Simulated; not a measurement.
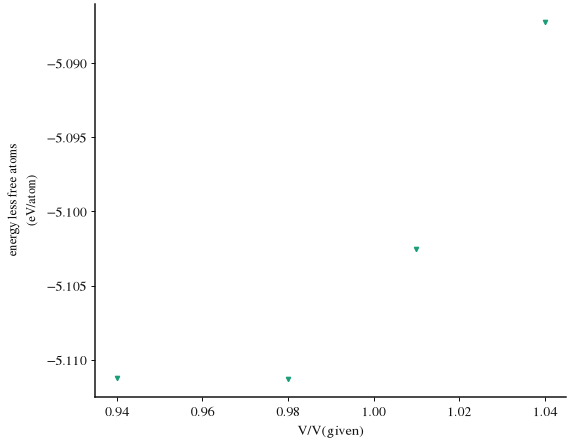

Plotted: energy less free atoms against V/V(given).

Computed with an electronic-structure code: periodic Kohn-Sham DFT of a crystal at fixed atoms, scaled to the stated factor times the given cell; pressure positive in compression, energy less spherical unpolarised free atoms. Level: LDA.

Question: For which of these solids was it computed?
A. CuCl, F-43m (No. 216), 19.9 Å³/atom
B. GaAs, F-43m (No. 216), 22.6 Å³/atom
C. Y, Fm-3m (No. 225), 30.7 Å³/atom

Answer: C, Y: energy less free atoms from −5.1113 eV/atom to −5.0872 eV/atom. The others give: GaAs, energy less free atoms from −4.8167 eV/atom to −4.7843 eV/atom, V0 22 Å³/atom, B0 73.6 GPa; CuCl, energy less free atoms from −3.8840 eV/atom to −3.7992 eV/atom.

For CuCl, limits of the calculation: small gap, it may come from the mesh; the volumes run don't bracket the minimum of the energy, so any equilibrium value is extrapolated.

For GaAs, limits of the calculation: small gap, it may come from the mesh.

Run times: 14 timed runs behind this took 2.9 to 19 s of wall time each (median 14 s), on one thread of Intel Xeon 6975P-C (Granite Rapids). Launch command: `dft run input.yaml --threads 1 --pin off --max-ram 3072MiB --backend cpu --events-out ev --progress --plain --runs-dir out`. The hosts were shared, and the program was a development build.
